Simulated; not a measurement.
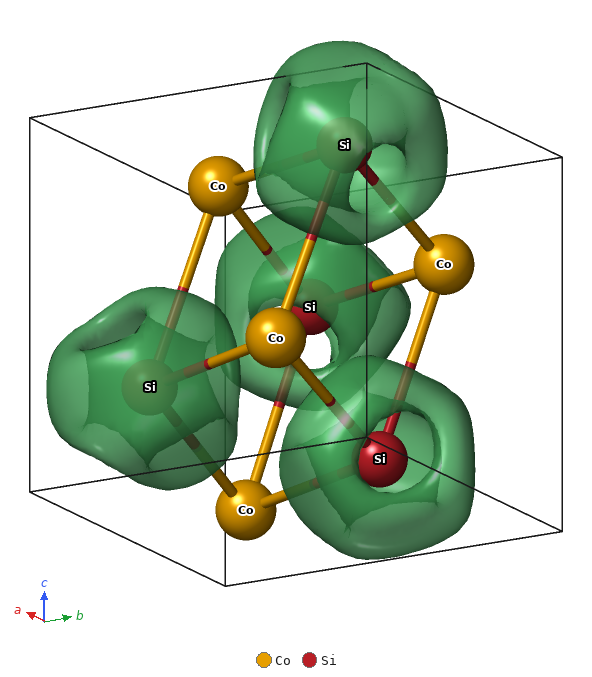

CoSi. Isosurface of the electron localisation function at 0.55 (green), seen at an oblique angle. Only the valence region is drawn (cores and ρ < 0.01 e/Å³ removed). Sticks mark near contacts.

Space group P2₁3; started from the measured structure prototype, which need not be the ambient phase; computed without spin polarisation.

Method: DFT, LDA, plane waves, PAW.

Core electrons are frozen (PAW), and the valence fields are smoothed inside the atomic spheres.

```
CELL_PARAMETERS angstrom
4.35024 0.00000 0.00000
0.00000 4.35024 0.00000
0.00000 0.00000 4.35024
ATOMIC_POSITIONS crystal
Co 0.14571 0.14571 0.14571
Co 0.35429 0.85429 0.64571
Co 0.64571 0.35429 0.85429
Co 0.85429 0.64571 0.35429
Si 0.84311 0.84311 0.84311
Si 0.65689 0.15689 0.34311
Si 0.34311 0.65689 0.15689
Si 0.15689 0.34311 0.65689
```

**Where are the electrons localised?**

At this value the surface marks out four regions wrapped around Si (the valence shell of each), counted in one cell of 8 atoms. Any copies at cell faces, edges or corners count once.

Values along some short contacts:
Co–Si (2.28 Å): the ELF peaks at about 0.65 in the valence shell of Si, 0.9 Å from its nucleus, and is about 0.40 at the midpoint. Co–Si (2.38 Å): the ELF peaks at about 0.70 in the valence shell of Si, 0.9 Å from its nucleus, and is about 0.50 at the midpoint.

Run time: the LDA relaxation behind this (8 atoms in its input) took 12 s on 4 threads of Intel Xeon 6975P-C (Granite Rapids), with a peak memory of 0.49 GiB. Launch command: `dft run input.yaml --threads 4 --pin off --max-ram 9216MiB --backend cpu --events-out ev --progress --plain --runs-dir out`. The host was shared, and the program was a development build.
